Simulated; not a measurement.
Single-point calculation of MgO

- system: MgO (Imm2, 2 atoms in the cell)
- method: DFT PBE, scalar-relativistic, plane waves, PAW, no spin polarisation

The structure derives from an entry of the Crystallography Open Database. It belongs to a series of runs on one base structure; here: atom 2 (O) moved by (-0.200, -0.200) A along x and z. Figures and captions count atoms from 1; the log counts them from 0 in places.

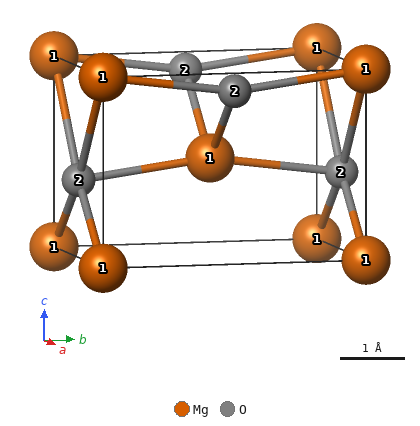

Figure 1. The structure (ball-and-stick view of the cell 2 times as large as that of the calculation, set on its symmetry axes, seen slightly off an axis; atoms are numbered from 1 in the order of the input). An atom can appear more than once, as a periodic image. Near neighbours in the periodic cell (some may lie outside the picture): Mg has 6 O at 1.95 to 2.34 Å; O has 6 Mg at 1.95 to 2.34 Å.

Results in brief

- outcome: converged
- space group (tolerance 0.01 Å): Imm2 (44)
- electrons treated: 16
- free energy: −2493.9483 eV
- Fermi energy: 9.743 eV
- gap on the k-point mesh: 4.33 eV
- pressure: 5.01 GPa
- largest force (length of the vector): 1.418 eV/Å
- hardware: 1 thread of Intel Xeon (Sapphire Rapids), 32 GiB of memory available, shared host
- wall time: 3.3 s
- peak memory: 0.39 GiB

Input file
```yaml
crystal:
  lattice:
    - [0.0, 2.13515, 2.13515]
    - [2.13515, 0.0, 2.13515]
    - [2.13515, 2.13515, 0.0]
  atoms:
    - { symbol: Mg, position: [0.0, 0.0, 0.0] }
    - { symbol: O, position: [0.5, 0.4063297661, 0.5] }
basis:
  ecutwfc: 420
kpoints:
  mp_grid: { grid: [10, 10, 10] }
hamiltonian:
  xc: pbe
scf:
  occupations: { method: gaussian, width: 0.05 }
output:
  forces: true
  stress: true
  eigenvalues: true
  write_density: true
  write_potential: true
  elf: true
  volumetric_format: npy
```

Launch command:
```bash
dft run input.yaml --threads 1 --pin off --max-ram 2560MiB --backend cpu --events-out ev --progress --plain --runs-dir out
```

Output
```
Engine: dft, x86_64-unknown-linux-gnu
Pseudopotentials: kind: paw
Pseudopotential: Mg, paw, valence charge 10, recommended cutoff 420 eV (normal), Mg.paw
Pseudopotential: O, paw, valence charge 6, recommended cutoff 420 eV (normal), O.paw
Functional definition: PBE
  parameter kappa = 0.804
  parameter beta = 0.06672455060314922
  exchange = pbe_x(kappa = kappa, mu = beta*pi^2/3)
  correlation = pbe_c(beta = beta)
Crystal: 2 atoms, lattice volume = 19.468 Å³
Basis set: ecut = 420 eV, 339 PW (Γ), exchange–correlation on 48×48×48 points (8 copies of the dense FFT grid, shifted against one another)
Bands: 12, of which v1, the nominal top of the filled ones, is band 8 counted from 1 (7 counted from 0)
Symmetry: 4 space group operations
Space group: Imm2 (ITA 44), of the structure as read, at distance tolerance 2.7e-5 Å
k-points: 171 of 1000 (time reversal used)
Non-local potential: Mg, projectors of the file, l = 0: 3, l = 1: 2, l = 2: 1
Non-local potential: O, projectors of the file, l = 0: 2, l = 1: 2, l = 2: 1
PAW form: soft (Blöchl's): semilocal exchange-correlation on the pseudo side does not see the compensation charge
PAW one-centre angular grid: Mg, 110 points (default); XC on 64 Gauss nodes
PAW one-centre angular grid: O, 110 points (default); XC on 64 Gauss nodes
Initial density: superposition of atomic densities (neutral atoms: chi_scale 0, normalization atom), corrected by the library's trained network
Initial wavefunctions: pseudopotential atomic-orbital guess
Functional: x = pbe(κ = 0.804, μ = 0.2195149727645171), c = pbe(β = 0.06672455060314922)
SCF iter   1: F=—  HF=-2493.948128 eV  |F-HF|=—  |Δ(HF+E_count)|=         —  Δρ=9.10e-4  dr2=7.97e-5  ethr=1.77e-3  ⟨swp⟩=5.6  Hψ=12148  notcnv=0
preconditioner: auto → none  [insulator: Δε(μ)=4.322 eV  Ē_g=18.058 eV  σ=0.050 eV  W_gap=1.00  n_scr=8 (ndim 8)  ℏωp=23.8 eV  f_vac=0.000  D(μ)=0.00/eV (n_scr^D=0)  ε∞_Penn≈2.7]
SCF iter   2: F=—  HF=-2493.948260 eV  |F-HF|=—  |Δ(HF+E_count)|=   1.33e-4  Δρ=4.71e-4  dr2=1.94e-5  ethr=4.98e-7  ⟨swp⟩=2.4  Hψ=4852  notcnv=0
SCF iter   3: F=—  HF=-2493.948284 eV  |F-HF|=—  |Δ(HF+E_count)|=   2.34e-5  Δρ=1.07e-4  dr2=7.69e-7  ethr=1.21e-7  ⟨swp⟩=2.0  Hψ=3196  notcnv=0
iter 4 did not close the SCF: its close was put off for the readings that it lacked (scf_convergence_deferred on its scf_iter line)
SCF iter   4: F=-2493.948284 eV  HF=-2493.948284 eV  |F-HF|=4.29e-8  |Δ(HF+E_count)|=   4.64e-7  Δρ=3.59e-5  dr2=8.98e-8  ethr=4.80e-9  ⟨swp⟩=2.0  Hψ=3384  notcnv=0
iter 5 did not close the SCF: its close was put off for the readings that it lacked (scf_convergence_deferred on its scf_iter line)
SCF iter   5: F=-2493.948284 eV  HF=-2493.948284 eV  |F-HF|=3.39e-10  |Δ(HF+E_count)|=   8.53e-8  Δρ=3.60e-6  dr2=1.24e-9  ethr=5.61e-10  ⟨swp⟩=2.0  Hψ=3420  notcnv=0
SCF iter   6: F=-2493.948284 eV  HF=-2493.948284 eV  |F-HF|=4.87e-11  |Δ(HF+E_count)|=  3.03e-10  Δρ=6.62e-7  dr2=2.93e-11  ethr=7.78e-12  ⟨swp⟩=4.7  Hψ=9854  notcnv=0
SCF 1 converged in 6 iterations: F = -2493.948284 eV  dr2 = 2.93e-11
  greatest PAW one-centre occupation: 1.000 electrons in one spin orbital (limit 2), on the Mg atom at site 0 (counted from 0), in its partial waves of l = 0
SCF converged after 6 iterations
Free energy (F): -2493.948284 eV
Harris-Foulkes:  -2493.948284 eV  (|F-HF|=4.87e-11)
Internal energy: -2493.948284 eV  (E = F + TS)
E sigma→0 (E₀):  -2493.948284 eV
Fermi energy:    9.743318 eV
--- Per-component energies (eV) ---
  E_band       = -300.634328
  E_kinetic    = 255.435627
  E_local      = -1643.564730  (includes V_loc(G=0)·N_el)
  E_nonlocal   = 142.891827
  E_hartree    = 570.885009
  E_xc         = -105.112707
  E_vxc        = -134.681217  (∫ρ·V_xc dr)
  E_paw        = -450.032416  (= ΣΔE_a)
  E_vpaw       = -62.488475  (= ΣTr[D̂ρ^β])
  E_aug_tail   = 0.002432  (compensation charges beyond the density's cutoff)
  E_ewald      = -1264.453327
  E_smearing   = -0.000000  (= −TS)
  E_closure    = 0.000000  (closes the sum)
  Σ components = -2493.948284   (vs F -2493.948284, Δ=0.00e0)
--- Forces (eV/Å), atoms counted from 1 ---
  atom   1  Mg    -1.00249533     0.00000000    -1.00249533
  atom   2  O      1.00249385     0.00000000     1.00249385
  max |Σ_I F_I| component: 1.48e-6 eV/Å
--- Stress (GPa, compression-positive) ---
        9.019741       0.000000      -2.222955
        0.000000      -3.007934       0.000000
       -2.222955       0.000000       9.019741
  P = ⅓ Tr σ = 5.0105 GPa (50.105 kbar)
--- Band table (eV; the first three rows and the last of 171) ---
  k-point 0: bands = ["-64.7263", "-31.4644", "-31.4538", "-31.4396", "-9.4509", "7.4566", "7.5735", "7.5794", "11.9072", "23.1978", "23.5186", "23.6466"]
  k-point 1: bands = ["-64.7257", "-31.4653", "-31.4573", "-31.4443", "-9.3509", "6.8484", "7.4798", "7.5569", "12.5207", "21.9393", "23.5973", "23.8714"]
  k-point 2: bands = ["-64.7238", "-31.4739", "-31.4660", "-31.4504", "-9.0774", "5.6191", "7.3379", "7.4247", "13.7064", "20.3388", "23.9007", "24.0867"]
  k-point 170: bands = ["-64.7168", "-31.5169", "-31.4903", "-31.4648", "-8.0425", "3.7392", "6.2298", "6.3371", "16.7292", "17.0441", "20.3305", "25.7529"]
```

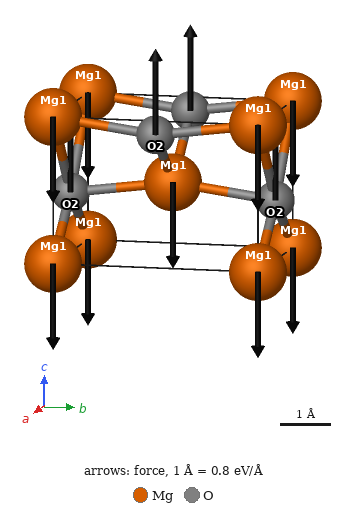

Figure 2. Forces on the atoms as black arrows (ball-and-stick view of the cell 2 times as large as that of the calculation, set on its symmetry axes, seen slightly off an axis; atoms are numbered from 1 in the order of the input). The largest act on Mg1 (1.42 eV/Å); O2 (1.42 eV/Å). The geometry is not a stationary point of this energy.

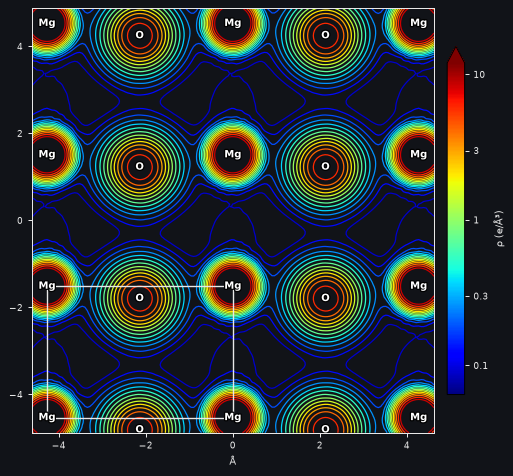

Figure 3. Valence electron density on the (100) plane of the conventional cell. The section cuts through Mg and O sites. Mg–O (2.15 Å): ρ at the midpoint is about 0.3 e/Å³. Away from the nuclei the density in this plane falls to 0.06 e/Å³ at its lowest. In a PAW calculation such maps are meaningful between the atoms, not at the nuclei.

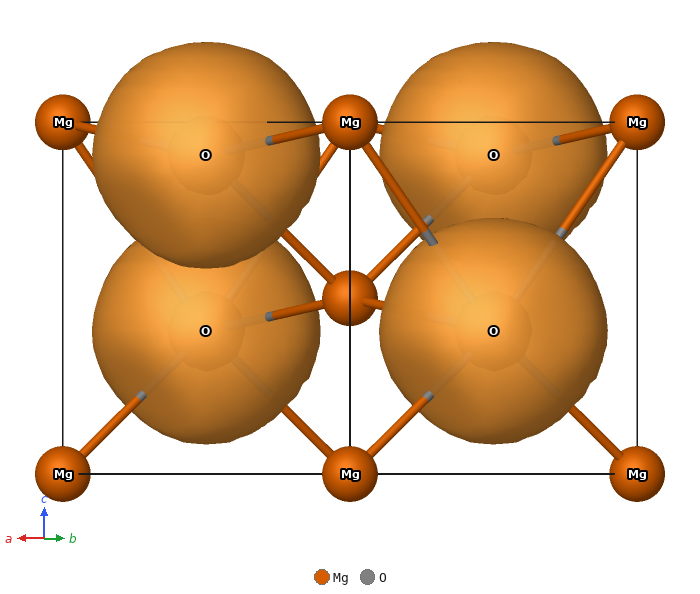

Figure 4. Isosurface of the ELF at 0.65 (orange), seen along [110]. Core shells and regions of very low density are left out. Sticks mark near contacts. The outline is the cell set on symmetry axes. Values along some short contacts: Mg–O (1.95 Å): the ELF is about 0.35 at the midpoint. Mg–O (2.15 Å): the ELF is about 0.35 at the midpoint, which marks two separate closed shells.

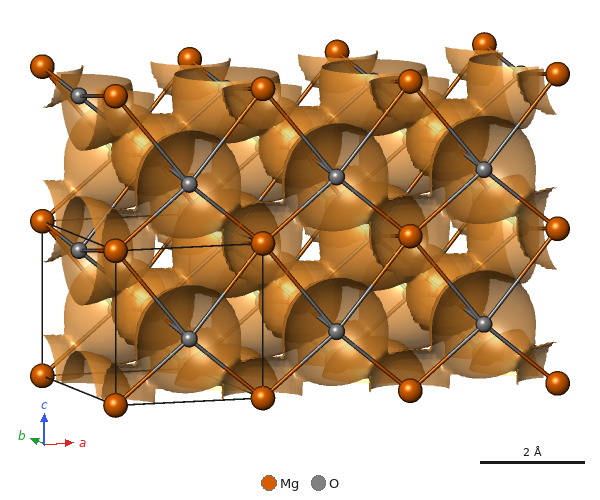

Figure 5. Isosurface of the valence electron density at 0.3 e/Å³ (orange), seen slightly off an axis. Sticks mark near contacts. The outline is the cell set on symmetry axes. At this value the density is joined into chains; it holds about 90 % of the electrons treated as valence (semicore included). It is pinched off along the Mg–O (2.15 Å) contacts. On the grid the lowest density along these lines, outside the cores, is 0.4 e/Å³ (Mg–O, 1.95 Å) and 0.25 e/Å³ (Mg–O, 2.15 Å).
